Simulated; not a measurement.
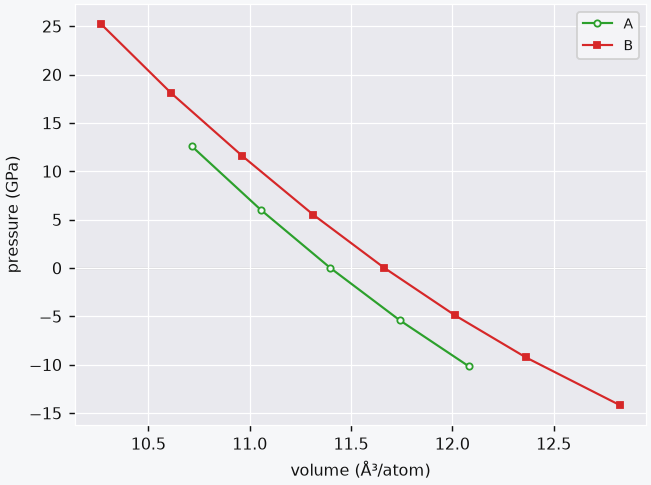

The plot gives the computed pressure against volume, with one curve for each functional, for TiO₂ (space group I4_1/amd). The labels are replaced by letters. In alphabetical order the cases are: PBE; r2SCAN.

Method: third-order Birch-Murnaghan fit to density functional energies at scaled volumes of the given relaxed cell, shape and atoms relaxed at each volume; energies count from the fitted minimum; plane waves with PAW datasets, Γ-centred k mesh. All runs: no spin polarisation.

occupations Gaussian; smearing width 0.02 eV.

> Which letter stands for which functional?

A: r2SCAN; B: PBE.

Timing: 13 of the runs behind this (inputs of 6 atoms) needed 28 s to 4.1 min of wall time each (median 62 s), on 1 to 2 threads of Intel Xeon at 2.7 GHz. The hosts were shared, and the program was a development build.
